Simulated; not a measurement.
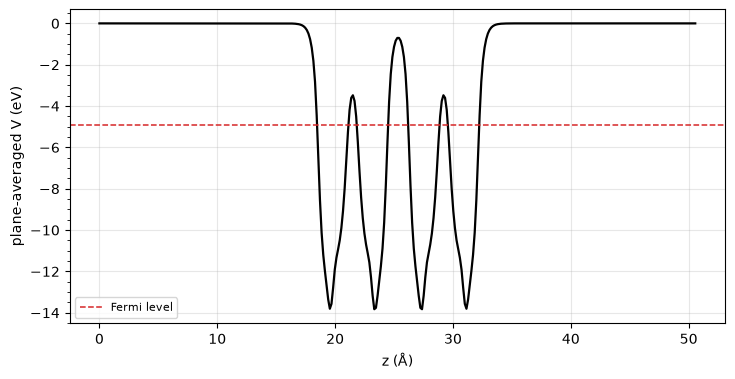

The picture shows: GaS (slab). Plane average of the electrostatic potential (local pseudopotential plus Hartree) felt by an electron across the slab.

The calculation used DFT PBE+D3(BJ), scalar-relativistic, plane waves, PAW.

Core electrons are frozen (PAW), and the valence fields are smoothed inside the atomic spheres.

```cif
data_structure
_symmetry_space_group_name_H-M 'P 1'
_symmetry_Int_Tables_number 1
_cell_length_a 3.5906
_cell_length_b 3.5906
_cell_length_c 50.6991
_cell_angle_alpha 90.000
_cell_angle_beta 90.000
_cell_angle_gamma 120.000
_cell_volume 566.07
loop_
_atom_site_label
_atom_site_type_symbol
_atom_site_fract_x
_atom_site_fract_y
_atom_site_fract_z
_atom_site_occupancy
S1 S 0.33333 0.66667 0.37805 1
Ga1 Ga 0.66667 0.33333 0.39960 1
Ga2 Ga 0.66667 0.33333 0.44791 1
S2 S 0.33333 0.66667 0.46938 1
S3 S 0.66667 0.33333 0.53062 1
Ga3 Ga 0.33333 0.66667 0.55209 1
Ga4 Ga 0.33333 0.66667 0.60040 1
S4 S 0.66667 0.33333 0.62195 1
```

**How far above the Fermi level of the calculation is the vacuum level?**

4.9 eV. The slab has a gap, so the Fermi level lies inside it and this isn't a work function in the metallic sense.

**How thick is the slab, and how wide the vacuum?**

The outermost nuclei are 12.4 Å apart, in 8 atomic planes; the empty part of the cell is 38.3 Å wide.

The run behind this (8 atoms in its input) took 33 s of wall time on 2 threads of Intel Xeon at 2.7 GHz, with a peak memory of 0.99 GiB. Command: `dft run input.yaml --threads 2 --pin off --max-ram 5120MiB --backend cpu --events-out ev --progress --plain --runs-dir out`. The host was shared, and the program was a development build.
